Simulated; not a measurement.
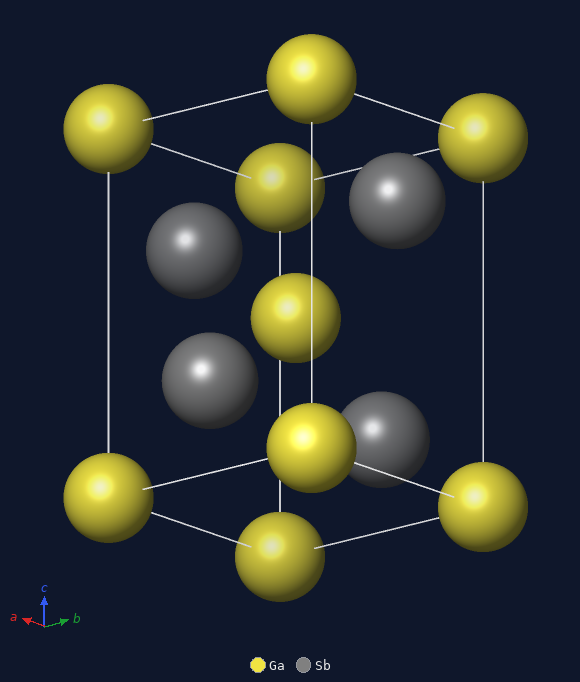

A spheres-only rendering, viewed from a general direction. The lines enclose the conventional unit cell; boundary atoms appear with their images.

What is this?

- It has the composition GaSb.
- The symmetry is that of I-4m2 (No. 119), on a body-centred tetragonal lattice.
- In the cell are 2 Ga, 2 Sb, which makes 2 formula units.
- Ga is linked to four Sb in a tetrahedral arrangement. The coordination shell of Sb holds four Ga in a tetrahedral arrangement.

The starting point was a structure as deposited in the Crystallography Open Database. The cell was then strained or its atoms displaced on purpose. An electronic-structure calculation with the program was run on it.

Time and hardware: the r2SCAN single point behind this (2 atoms in its input) took 17 s on one thread of Intel Xeon at 2.7 GHz, with a peak memory of 0.57 GiB. The host was shared, so the time is rough. The program was a development build.
